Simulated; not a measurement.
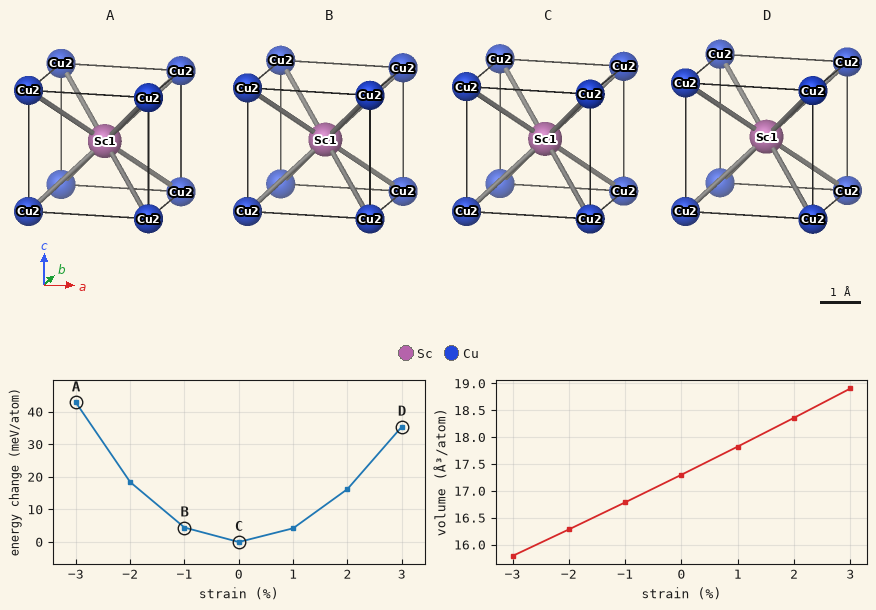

Members of a series of calculations on solid ScCu (set up in Pm-3m), marked on the first curve. A ball-and-stick model of the cell of the calculation, seen slightly off an axis.

These are results of DFT PBE, scalar-relativistic, plane waves, PAW, not measurements. Set-up: plane-wave cutoff 420 eV; k-point mesh 14 × 14 × 14; occupations gaussian; smearing width 0.1 eV; no spin polarisation.

**Describe the series.**

Equal strain along all axes, cell held, atoms relaxed. A (strain −3.0 %): energy change 42.9 meV/atom, volume 15.79 Å³ per atom. B (strain −1.0 %): energy change 4.4 meV/atom, volume 16.79 Å³ per atom. C (strain 0.0 %): energy change 0.0 meV/atom, volume 17.30 Å³ per atom. D (strain 3.0 %): energy change 35.4 meV/atom, volume 18.91 Å³ per atom. The rest compares A with D. The drawn cell changes as follows: a = b = c 3.161 → 3.356 Å (+6.2 %); the volume changes by +19.7 %. Near-neighbour distances before and after: Cu–Sc 2.737 → 2.907 Å.

Cost: 7 of the runs behind this (PBE single point; inputs of 2 atoms) needed 2.9 to 3.5 s of wall time each (median 3 s), on one thread (processor not recorded). The program was a development build.
